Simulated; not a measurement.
## Al$_{2}$Cu: 5 runs along one coordinate

System: Al$_{2}$Cu (Fmm2, 3 atoms in the cell).
Method: DFT PBEsol, scalar-relativistic, plane waves, PAW, PAW set soft_1, no spin polarisation.

The 5 runs differ only in the geometry, by a strain of the cell at fixed fractional positions. Against run 3, the strain is εxx = η and εyy = η. The structure derives from a Materials Project entry.

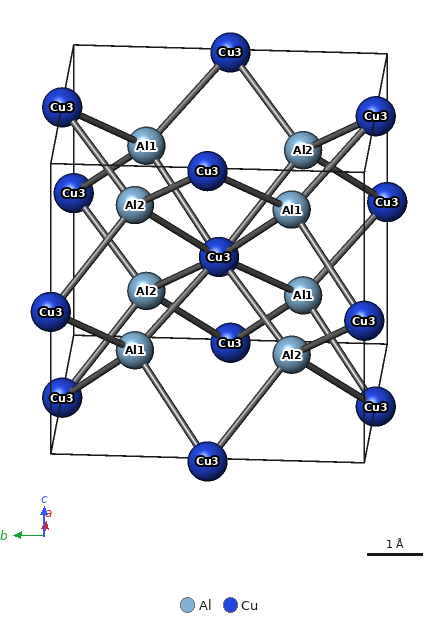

Figure 1. The structure of run 3 (ball-and-stick view of the cell 4 times as large as that of the calculation, set on its symmetry axes, seen at an oblique angle; atoms are numbered from 1 in the order of the input). An atom can appear more than once, as a periodic image.

**Input of run 3**
```yaml
crystal:
  lattice:
    - [-2.0515380301, 2.0515380301, 2.863159453]
    - [2.0515380301, -2.0515380301, 2.863159453]
    - [2.0515380301, 2.0515380301, -2.863159453]
  atoms:
    - { symbol: Al, position: [0.7374267957, 0.2374267957, 0.4748535913] }
    - { symbol: Al, position: [0.2374267957, 0.7374267957, 0.4748535913] }
    - { symbol: Cu, position: [0.5106771283, 0.5106771283, 0.0213542565] }
basis:
  ecutwfc: 520.0
kpoints:
  mp_grid: { grid: [14, 14, 14] }
hamiltonian:
  xc: pbesol
  pseudopotentials: { kind: paw, paw: { folder: soft_1 } }
scf:
  occupations: { method: gaussian, width: 0.15 }
output:
  forces: true
  stress: true
  eigenvalues: true
```

Command:
```bash
dft run input.yaml --threads 2 --pin off --max-ram 4096MiB --backend cpu --events-out ev --progress --plain --runs-dir out
```

Run 4 differs from it as follows:
```diff
-    - [-2.0515380301, 2.0515380301, 2.863159453]
-    - [2.0515380301, -2.0515380301, 2.863159453]
-    - [2.0515380301, 2.0515380301, -2.863159453]
+    - [-2.0786678136, 2.0786678136, 2.863159453]
+    - [2.0786678136, -2.0786678136, 2.863159453]
+    - [2.0786678136, 2.0786678136, -2.863159453]
```

**Results, with one run withheld**

| run | strain parameter η (%) | free energy per atom, from the lowest run given (meV) | pressure (GPa) |
| --- | --- | --- | --- |
| 1 | −5.2600 | 44.05 | 11.08 |
| 2 | −2.6251 | 3.23 | 3.69 |
| 3 | 0.0000 | 0.00 | −1.95 |
| 4 | 1.3224 | ? | ? |
| 5 | 2.6350 | 27.07 | −6.18 |

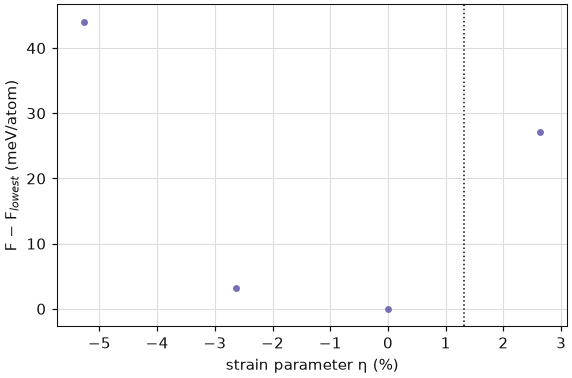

Figure 2. Free energy per atom of the runs given; the dotted line marks run 4.

What should run 4 give?

A quadratic polynomial in the coordinate, fitted to the 4 runs given, misses them by at most 1.09 meV per atom. With x = η + 1.3125, it reads F = −2.6045 − 2.0591 x + 2.4491 x² (meV per atom). At run 4 it gives 8.97 meV per atom, and the run itself gives 10.21. The fit has its minimum at η = −0.8921 %. The fit misses that run by 1.24 meV per atom.

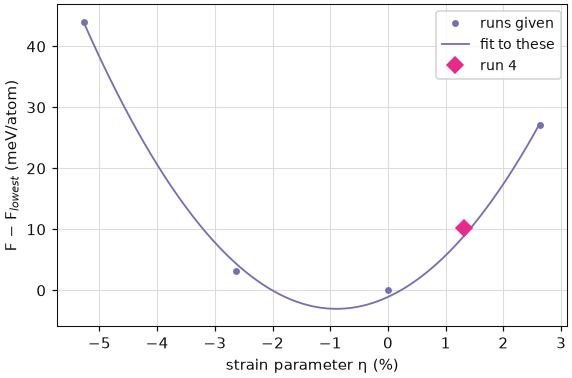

Figure 3. The fit and the withheld run.

**Output, shortened to warnings, some set-up lines, iterations and results (run 4)**
```
Warning: [file] the record states the generating functional pbe (its physics header spells it `PBE`), which answers neither for hamiltonian.xc's functional nor for the pbesol family's — results may be inconsistent (PPs are generated against a specific XC)
Warning: [file] the record states the generating functional pbe (its physics header spells it `PBE`), which answers neither for hamiltonian.xc's functional nor for the pbesol family's — results may be inconsistent (PPs are generated against a specific XC)
Basis set: ecut = 520 eV, 1355 PW (Γ), exchange–correlation on 64×64×64 points (8 copies of the dense FFT grid, shifted against one another)
Symmetry: 4 space group operations
k-points: 428 of 2744 (time reversal used)
Initial density: superposition of atomic densities (chi_scale 0.1, normalization cell, long waves kept (reshape's long-wave potential 0.00 eV rms))
[...]
SCF iter   1: F=—  HF=-7641.927783 eV  |F-HF|=—  |Δ(HF+E_count)|=         —  Δρ=3.34e-1  dr2=3.80e1  ethr=3.10e-3  ⟨swp⟩=5.2  Hψ=35590  notcnv=0
SCF iter   2: F=—  HF=-7639.082409 eV  |F-HF|=—  |Δ(HF+E_count)|=    2.85e0  Δρ=1.20e-1  dr2=5.71e0  ethr=3.10e-3  ⟨swp⟩=2.3  Hψ=18016  notcnv=0  defer=75
SCF iter   3: F=—  HF=-7638.486426 eV  |F-HF|=—  |Δ(HF+E_count)|=   5.96e-1  Δρ=5.17e-2  dr2=1.24e0  ethr=3.10e-3  ⟨swp⟩=2.0  Hψ=12327  notcnv=0  defer=86
SCF iter   4: F=—  HF=-7638.339673 eV  |F-HF|=—  |Δ(HF+E_count)|=   1.47e-1  Δρ=1.35e-2  dr2=1.23e-1  ethr=3.10e-3  ⟨swp⟩=2.3  Hψ=10358  notcnv=0  defer=88
SCF iter   5: F=—  HF=-7638.321018 eV  |F-HF|=—  |Δ(HF+E_count)|=   1.87e-2  Δρ=2.05e-3  dr2=1.20e-3  ethr=4.93e-4  ⟨swp⟩=2.9  Hψ=14109  notcnv=0  defer=89
SCF iter   6: F=—  HF=-7638.321755 eV  |F-HF|=—  |Δ(HF+E_count)|=   7.37e-4  Δρ=5.05e-4  dr2=1.86e-4  ethr=4.81e-6  ⟨swp⟩=2.0  Hψ=12865  notcnv=0  defer=88
SCF iter   7: F=—  HF=-7638.321696 eV  |F-HF|=—  |Δ(HF+E_count)|=   5.90e-5  Δρ=2.88e-4  dr2=2.68e-5  ethr=7.43e-7  ⟨swp⟩=2.0  Hψ=10833  notcnv=0  defer=88
SCF iter   8: F=—  HF=-7638.321692 eV  |F-HF|=—  |Δ(HF+E_count)|=   4.39e-6  Δρ=3.85e-5  dr2=1.29e-6  ethr=1.07e-7  ⟨swp⟩=1.1  Hψ=7774  notcnv=0  defer=88
SCF iter   9: F=-7638.321692 eV  HF=-7638.321692 eV  |F-HF|=6.46e-8  |Δ(HF+E_count)|=   2.29e-7  Δρ=1.02e-5  dr2=9.38e-8  ethr=4.00e-10  ⟨swp⟩=4.1  Hψ=32244  notcnv=0
SCF 1 converged in 9 iterations: F = -7638.321692 eV  dr2 = 9.38e-8
SCF converged after 9 iterations
Free energy (F): -7638.321692 eV
Harris-Foulkes:  -7638.321692 eV  (|F-HF|=6.46e-8)
Internal energy: -7638.311140 eV  (E = F + TS)
E sigma→0 (E₀):  -7638.316416 eV
Entropy (-TS):   -0.010552 eV (-3.517 meV/atom)
Fermi energy:    8.617853 eV
--- Per-component energies (eV) ---
  E_band       = -506.105164
  E_kinetic    = 307.988677
  E_local      = -6414.553856  (includes V_loc(G=0)·N_el)
  E_nonlocal   = 902.512856
  E_hartree    = 2791.936220
  E_xc         = -143.965426
  E_vxc        = -148.400739  (∫ρ·V_xc dr)
  E_paw        = -2686.850448  (= ΣΔE_a)
  E_vpaw       = -737.541351  (= ΣTr[D̂ρ^β])
  E_aug_tail   = 0.000348  (compensation charges beyond the density's cutoff)
  E_ewald      = -2395.623991
  E_core_change = 0.244481  (= ΣΔE_core)
  E_smearing   = -0.010552  (= −TS)
  E_closure    = -0.000000  (closes the sum)
  Σ components = -7638.321692   (vs F -7638.321692, Δ=0.00e0)
--- Forces (eV/Å), atoms counted from 1 ---
  atom   1  Al     0.30067067     0.30067067     0.00000000
  atom   2  Al     0.30067067     0.30067067     0.00000000
  atom   3  Cu    -0.60136819    -0.60136819     0.00000000
  max |Σ_I F_I| component: 2.68e-5 eV/Å
--- Stress (GPa, compression-positive) ---
       -5.118058      -0.275999       0.000000
       -0.275999      -5.118058       0.000000
        0.000000       0.000000      -2.480762
  P = ⅓ Tr σ = -4.2390 GPa (-42.390 kbar)
```

The program warns: the PAW datasets were made with another functional.

Run times: 5 timed runs behind this (PBEsol single point; inputs of 3 atoms) needed 38 to 62 s of wall time each (median 47 s), on 2 threads of Arm Neoverse N1. The hosts were shared, so the times are rough. The program was a development build.
